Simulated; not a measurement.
Input file:

```
crystal:
  lattice:
    - [4.5675389805, 0.0, 0.0]
    - [0.0, 4.5675389805, 0.0]
    - [0.0, 0.0, 4.5675389805]
  atoms:
    - { symbol: Co, position: [0.1383174411, 0.1383174411, 0.1383174411] }
    - { symbol: Co, position: [0.3616825589, 0.8616825589, 0.6383174411] }
    - { symbol: Co, position: [0.6383174411, 0.3616825589, 0.8616825589] }
    - { symbol: Co, position: [0.8616825589, 0.6383174411, 0.3616825589] }
    - { symbol: Ge, position: [0.8526963622, 0.8526963622, 0.8526963622] }
    - { symbol: Ge, position: [0.6599439299, 0.1599439299, 0.3400560701] }
    - { symbol: Ge, position: [0.3400560701, 0.6599439299, 0.1599439299] }
    - { symbol: Ge, position: [0.1599439299, 0.3400560701, 0.6599439299] }
basis:
  ecutwfc: 420
kpoints:
  mp_grid: { grid: [10, 10, 10] }
hamiltonian:
  xc: pbesol
scf:
  occupations: { method: gaussian, width: 0.15 }
output:
  forces: true
  stress: true
  eigenvalues: true
  write_density: true
  write_potential: true
  elf: true
  volumetric_format: npy
```

Run with:

```sh
dft run input.yaml --threads 2 --pin off --max-ram 5120MiB --backend cpu --events-out ev --progress --plain --runs-dir out
```

Below, planes, directions and counts refer to the conventional cell (a = 6.46 Å, b = 6.46 Å, c = 7.91 Å, α = 90.00°, β = 90.00°, γ = 120.00°).

Space group R3; a structure from a database of computed crystals, not necessarily the ambient phase; changed on purpose from its base cell (atom 5 (Ge) moved +0.100 A towards its neighbour atom 1 (Co) at 2.360 A); not relaxed (largest force 1.6 eV/Å); computed without spin polarisation.

The calculation used DFT PBEsol, scalar-relativistic, plane waves, PAW.

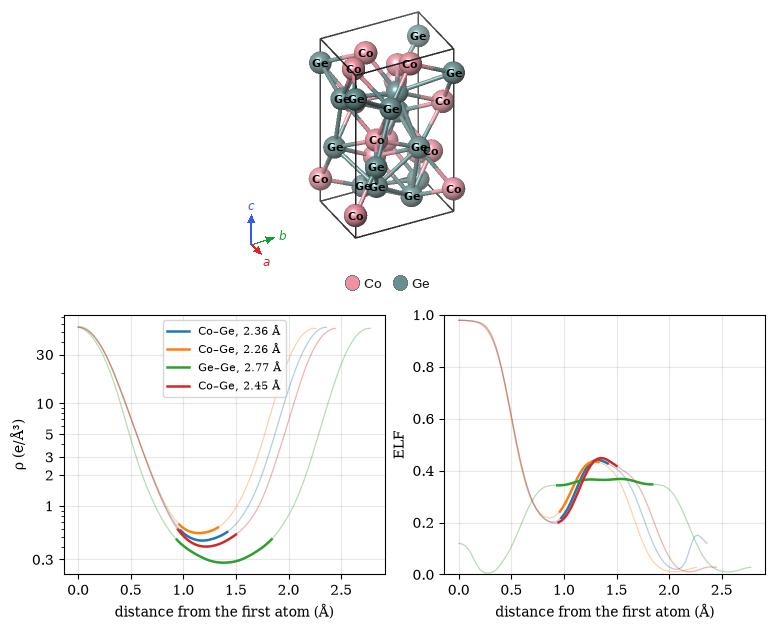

CoGe. Valence electron density and ELF along straight lines between neighbouring atoms. Thin, pale parts lie inside the atomic spheres. The structure is drawn too.

Core electrons are frozen (PAW), and the valence fields are smoothed inside the atomic spheres.

Compare the contacts.

Co–Ge (2.36 Å): ρ at the midpoint is about 0.46 e/Å³; the ELF is about 0.40 at the midpoint.
Co–Ge (2.26 Å): ρ is about 0.54 e/Å³ halfway; the ELF is about 0.35 at the midpoint.
Ge–Ge (2.77 Å): the density is about 0.28 e/Å³ at the midpoint; the ELF is about 0.35 at the midpoint.
Co–Ge (2.45 Å): ρ is about 0.4 e/Å³ halfway; the ELF is about 0.40 at the midpoint.

The PBEsol single point behind this (8 atoms in its input) took 35 s of wall time on 2 threads of Intel Xeon 6975P-C (Granite Rapids), with a peak memory of 1.1 GiB. The host was shared, so the time is rough. The program was a development build.
